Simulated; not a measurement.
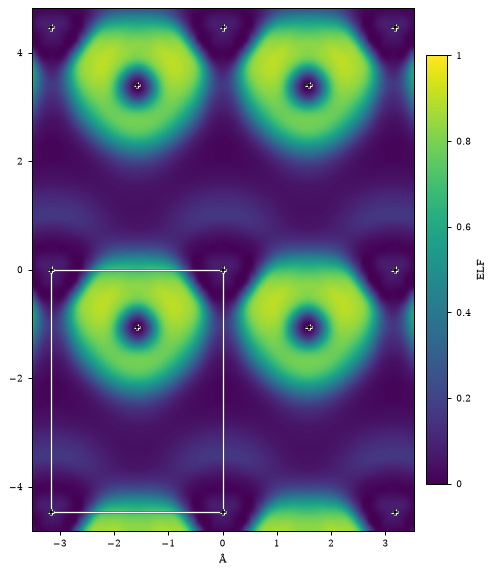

The ELF on a plane through atoms (crosses mark nuclei in the plane).

Theory: DFT PBE, scalar-relativistic, plane waves, PAW.

Candidates:
A. Ti, a = 3.26 Å, b = 3.26 Å, c = 3.26 Å, α = 90.00°, β = 90.00°, γ = 90.00°. Space group Im-3m; computed without spin polarisation.
B. AlGaN$_{2}$, a = 3.17 Å, b = 3.17 Å, c = 4.46 Å, α = 90.00°, β = 90.00°, γ = 90.00°. Space group P-4m2; a structure from a database of computed crystals, not necessarily the ambient phase.
C. GaN, a = 4.55 Å, b = 4.55 Å, c = 4.55 Å, α = 90.00°, β = 90.00°, γ = 90.00°. Space group F-43m; a structure from a database of computed crystals, not necessarily the ambient phase.

> Which candidate gave the map?

Candidate B: AlGaN$_{2}$ on the (010) plane of the conventional cell, which holds Al and N. Al–N (1.91 Å): the ELF peaks at about 0.90 between the atoms; a shared but strongly polarised pair.

Timing: of two of the runs behind this (PBE cell relaxation), the shorter took 6.7 s of wall time and the longer 12 s, on 1 to 2 threads of Arm Neoverse V1 or Arm Neoverse V2. The hosts were shared, so the times are rough. The program was a development build.
